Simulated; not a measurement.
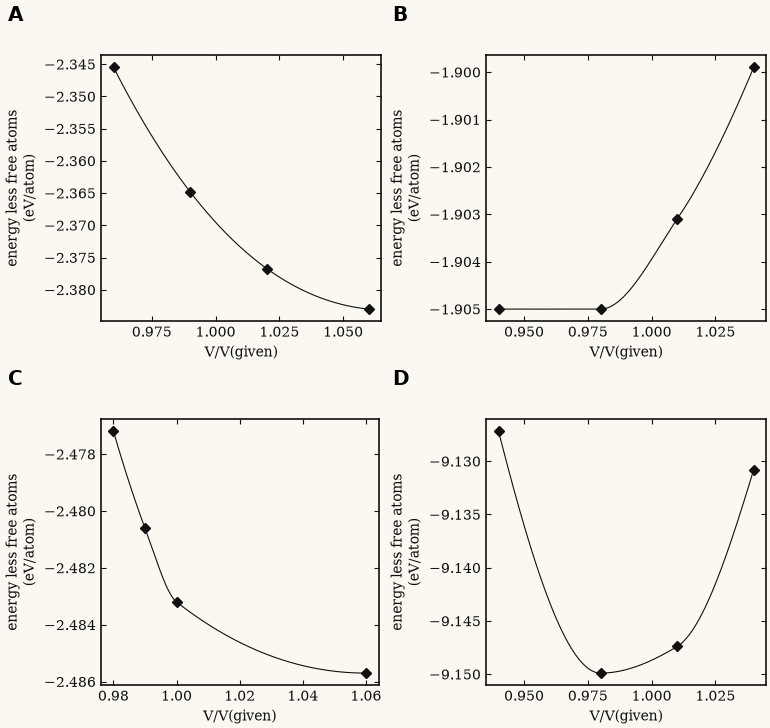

Each panel shows the energy less free atoms against V/V(given) for one of these solids: AgBr, Fm-3m (No. 225), 24.0 Å³/atom; AgI, P6_3mc (No. 186), 34.1 Å³/atom; HfO₂, Fm-3m (No. 225), 11.2 Å³/atom; Li, R-3m (No. 166), 21.1 Å³/atom.

How it was computed, with an electronic-structure code: periodic Kohn-Sham DFT of a crystal at fixed atoms, scaled to the stated factor times the given cell; pressure positive in compression, energy less spherical unpolarised free atoms. Level: PBE.

### Which panel belongs to which solid?

A is AgI (energy less free atoms from −2.3830 eV/atom to −2.3455 eV/atom); B is Li (energy less free atoms from −1.9050 eV/atom to −1.8999 eV/atom); C is AgBr (energy less free atoms from −2.4857 eV/atom to −2.4772 eV/atom); D is HfO₂ (energy less free atoms from −9.1499 eV/atom to −9.1272 eV/atom).

For AgI, limits of the calculation: no spin-orbit coupling on heavy atoms; the volumes run don't bracket the minimum of the energy, so any equilibrium value is extrapolated; the atomic fractions, and in a volume scan the shape, are frozen while scaling, which makes layered, chain and framework solids too stiff.

For HfO₂, limits of the calculation: no spin-orbit coupling on heavy atoms.

For Li, limits of the calculation: the atomic fractions, and in a volume scan the shape, are frozen while scaling, which makes layered, chain and framework solids too stiff.

Run times: 16 timed runs behind this (inputs of 2 to 4 atoms) took 3.3 to 77 s of wall time each (median 12 s), on one thread of Intel Xeon 6975P-C (Granite Rapids). Launch command of the longest: `dft run input.yaml --threads 1 --pin off --max-ram 4096MiB --backend cpu --events-out ev --progress --plain --runs-dir out`. The hosts were shared with other jobs. The program was a development build.
